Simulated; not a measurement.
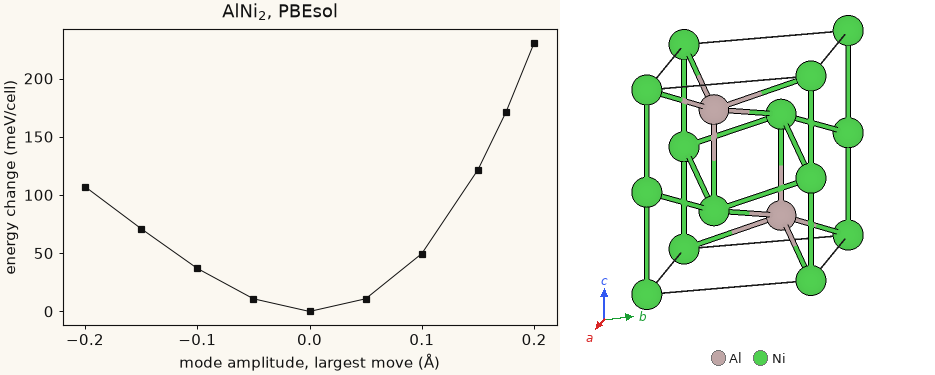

The picture above shows the energy change against mode amplitude for AlNi₂, space group P-3m1 (No. 164). The cell is drawn beside the plot.

Starting cell:
```yaml
crystal:
  lattice:
    - [3.97490, 0.00000, 0.00000]
    - [-1.98745, 3.44236, 0.00000]
    - [0.00000, 0.00000, 4.90604]
  atoms:
    - { symbol: Al, position: [0.33333, 0.66667, 0.19258] }
    - { symbol: Al, position: [0.66667, 0.33333, 0.80742] }
    - { symbol: Ni, position: [0.33333, 0.66667, 0.68754] }
    - { symbol: Ni, position: [0.66667, 0.33333, 0.31246] }
    - { symbol: Ni, position: [0.00000, 0.00000, 0.50000] }
    - { symbol: Ni, position: [0.00000, 0.00000, 0.00000] }
```

Displacement pattern for amplitude 1 (x, y, z for each atom, in the order of the cell):
| atom | x | y | z |
| --- | --- | --- | --- |
| Al1 | 0.00 | 0.00 | −0.72 |
| Al2 | 0.00 | 0.00 | 0.72 |
| Ni3 | 0.00 | 0.00 | −1.00 |
| Ni4 | 0.00 | 0.00 | 1.00 |
| Ni5 | 0.00 | 0.00 | 0.00 |
| Ni6 | 0.00 | 0.00 | 0.00 |

Computed with an electronic-structure code: a normal mode of the cell frozen into a crystal at growing amplitude, by plane-wave density functional theory with PAW datasets, free energies less that of the undisturbed cell; scalar-relativistic. Level: PBEsol, no spin polarisation.

wave cutoff 420 eV; k mesh 12×12×10; occupations Gaussian; smearing width 0.15 eV; k shift (0, 0, 0) (mesh steps); start relaxed.

**Is the starting structure at a minimum along this coordinate?**

Yes: the energy rises on both sides of the starting structure, which is therefore a minimum along this path.

**What does the calculation give for the harmonic force constant k (E = k x²/2 near the start)?**

8.75 eV/Å².

**What does the calculation give for the phonon wavenumber?**

128 cm⁻¹.

Limits of the calculation: no spin polarisation, a magnetic state may lie lower.

Cost: 10 of the runs behind this (PBEsol single point; inputs of 6 atoms) took 23 to 40 s of wall time each (median 27 s), on 1 to 2 threads of Arm Neoverse V2 or Intel Xeon at 2.5 GHz (Skylake/Cascade Lake). Launch command of the longest: `dft run input.yaml --threads 2 --pin off --max-ram 5120MiB --backend cpu --events-out ev --progress --plain --runs-dir out`. The hosts were shared with other jobs. The program was a development build.
